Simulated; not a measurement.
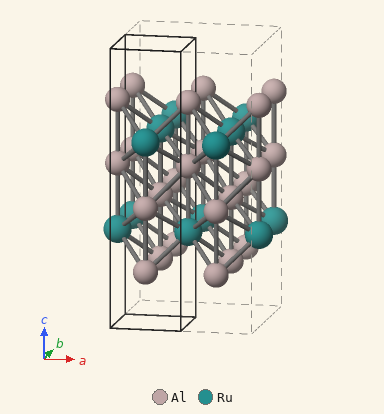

We look at a ball-and-stick model of the crystal slightly off an axis. The picture spans 2×2×1 cells, one conventional unit cell being drawn with solid lines. Cell: a = 3.073 Å, b = 3.073 Å, c = 12.126 Å, α = 90.00°, β = 90.00°, γ = 90.00°.

Notes on the structure:

Formula: Al2Ru. It is primitive tetragonal, space group P4/nmm (No. 129). Content of the cell: 4 Al, 2 Ru (Z = 2). Counting contacts within bonding distance, the coordination numbers are Al 5 to 10 (mean 7.5) and Ru 9. Some metal-metal contacts may not be counted.

The cell started as a structure based on an entry of the Materials Project, from which, or from its relaxed cell, a slab was cut. Earlier steps of the study, as a rule a relaxation of our own, may have changed the cell and positions, so they can lie some per cent off the listed ones. A calculation with the program used it as input.

At this level of theory the run's own cell isn't at rest (forces up to 0.9 eV/Å), so its distances can differ from those at equilibrium, the more so the softer the solid.

The PBEsol single point behind this (6 atoms in its input) took 12 s of wall time on one thread of Intel Xeon at 2.5 GHz (Skylake/Cascade Lake), with a peak memory of 0.36 GiB. The host was shared, and the program was a development build.
